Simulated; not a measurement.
System: TiSi₂, space group Cmcm (No. 63).

Starting cell:
```
Ti Si
1.0
     1.76511   -6.75928    0.00000
     1.76511    6.75928    0.00000
     0.00000    0.00000    3.56517
Ti Si
2 4
Direct
  0.10312 0.89688 0.25000
  0.89688 0.10312 0.75000
  0.75031 0.24969 0.25000
  0.24969 0.75031 0.75000
  0.44175 0.55825 0.25000
  0.55825 0.44175 0.75000
```

Method: plane-wave DFT, no spin polarisation; energies at scaled volumes of the given cell, shape and fractions fixed, counted from the fit's minimum, third-order Birch-Murnaghan fit. Level: r2SCAN.

```tsv
setting	value
k mesh	8×8×8
occupations	Fermi–Dirac
smearing width	0.05 eV
potentials	built-in PAW
wave cutoff	500 eV
density cutoff	2000 eV
```

Predict the energy and pressure against volume. The volume takes the values 13.33, 13.61, 13.89, 14.18, 14.46, 14.75, 15.03 Å³/atom.

A third-order Birch–Murnaghan fit gives V0 = 14.16 Å³/atom, B0 = 146 GPa and B′ = 4.2. The energy is 24.91 meV/atom at volume 13.33 Å³/atom and 21.67 meV/atom at 15.03 Å³/atom; the lowest computed point is at volume 14.18 Å³/atom (0.01 meV/atom), and no other minimum shows. The pressure falls from 10.07 GPa at volume 13.33 Å³/atom to −7.61 GPa at 15.03 Å³/atom, and changes sign near 14.16 Å³/atom.

```
volume (Å³/atom)  energy (meV/atom)  pressure (GPa)
           13.33              24.91           10.07
           13.61              10.48            6.30
           13.89               2.39            2.90
           14.18               0.01           -0.15
           14.46               2.76           -2.91
           14.75              10.13           -5.38
           15.03              21.67           -7.61
```

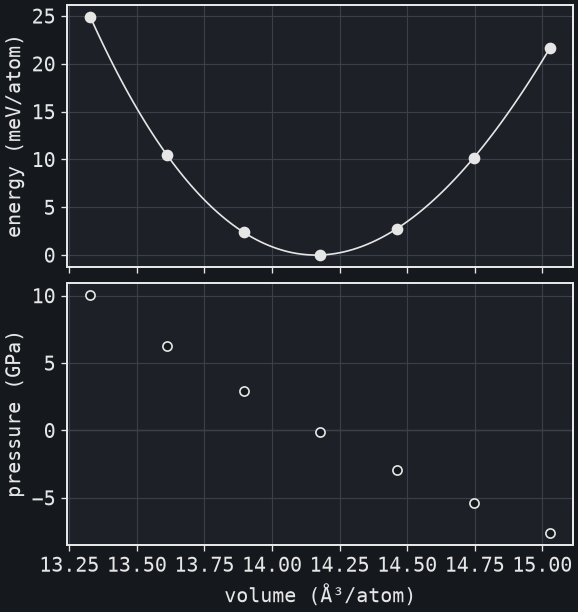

Caveats: the atomic fractions, and in a volume scan the shape, are frozen while scaling, which makes layered, chain and framework solids too stiff.

Run time: a run of the r2SCAN equation of state behind this (6 atoms in its input) took 2.4 min on one thread of Intel Xeon at 2.3 GHz. The host was shared, and the program was a development build.
